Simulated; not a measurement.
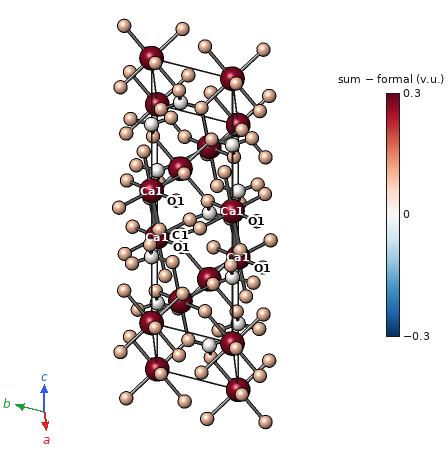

Atoms of CaCO₃ (R-3c, No. 167) coloured by their computed bond-valence sum less the size of their formal valence (view from a free direction).

Bond valence s = exp((R0 − d)/b), R0 fitted to published crystal structures with b = 0.37 Å; R0 in Å: Ca2+–O 1.950; C4+–O 1.387.

The cell is taken from coordinates from a relaxation (final pressure about 2.7 GPa) with the program, DFT, PAW plane waves, r2scan.

```xyz
30
Lattice="4.9443 0.0000 0.0000 -2.4721 4.2819 0.0000 0.0000 0.0000 16.9004" Properties=species:S:1:pos:R:3 pbc="T T T"
Ca    0.0000    0.0000    8.4502
Ca    2.4721    1.4273    5.6335
C     0.0000    2.8546    7.0418
C     0.0000    0.0000    4.2251
O     1.2835    2.8546    7.0418
O    -0.6418    3.9661    7.0418
O    -0.6418    1.7430    7.0418
O     3.6607    0.0000    4.2251
O    -1.8304    3.1703    4.2251
O     0.6418    1.1116    4.2251
Ca    2.4721    1.4273   14.0837
Ca    0.0000    2.8546   11.2669
C     0.0000    0.0000   12.6753
C     2.4721    1.4273    9.8586
O     1.2835    0.0000   12.6753
O    -0.6418    1.1116   12.6753
O     1.8304    3.1703   12.6753
O     1.1886    1.4273    9.8586
O     3.1139    0.3157    9.8586
O     3.1139    2.5389    9.8586
Ca    0.0000    2.8546    2.8167
Ca    0.0000    0.0000    0.0000
C     2.4721    1.4273    1.4084
C     0.0000    2.8546   15.4920
O     3.7557    1.4273    1.4084
O     1.8304    2.5389    1.4084
O     1.8304    0.3157    1.4084
O    -1.2835    2.8546   15.4920
O     0.6418    1.7430   15.4920
O     0.6418    3.9661   15.4920
```

Site labels: Ca1 at 0.000, 0.000, 0.500; C1 at 0.333, 0.667, 0.417; O1 at 0.593, 0.667, 0.417.

Which site departs most from its formal valence?

Ca1, whose sum is 2.27 against 2: it is overbonded, its bonds being short for the ion.

Give the sums of all sites.

```
site              x, y, z  formal valence  bond-valence sum  difference
 Ca1  0.000, 0.000, 0.500              +2              2.27        0.27
  C1  0.333, 0.667, 0.417              +4              4.01        0.01
  O1  0.593, 0.667, 0.417              −2              2.09        0.09
```

Is the structure strained by this measure?

The global instability index (root mean square of the differences over all atoms) is 0.14 v.u.: moderate strain, common in real structures.

The run behind this (10 atoms in its input) took 44 s on 2 threads of Arm Neoverse V2. The command was `dft run input.yaml --threads 2 --pin off --max-ram 3584MiB --backend cpu --events-out ev --progress --plain --runs-dir out`. The host was shared, so the time is rough. The program was a development build.
